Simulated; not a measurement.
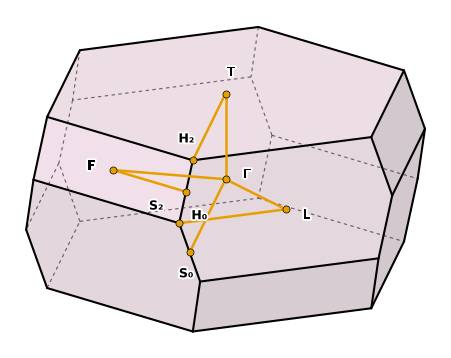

The figure shows the first Brillouin zone with its special points and a band path. Crystal: LiGaO2, a calculation's input that goes back to an entry of the Crystallography Open Database (an earlier step may have relaxed or displaced it). Symmetry computed with spglib at a tolerance of 0.002 Å; standard conventional cell.

Labels and path follow the convention of Hinuma et al. (2017), as computed by seekpath.

Question: What lattice type do the shape and the labels point to?

Answer: A rhombohedral lattice (hR; extended symbol hR1). The zone is a truncated octahedron in its combinatorial type: 14 faces (6 with 4 edges, 8 with 6 edges), 36 edges, 24 vertices.

Question: In which order does the conventional band path visit the special points?

Answer: Γ–T–H₂ | H₀–L–Γ–S₀ | S₂–F–Γ

Cost: the LDA single point behind this (4 atoms in its input) needed 3.1 s of wall time on one thread (processor not recorded). The program was a development build.
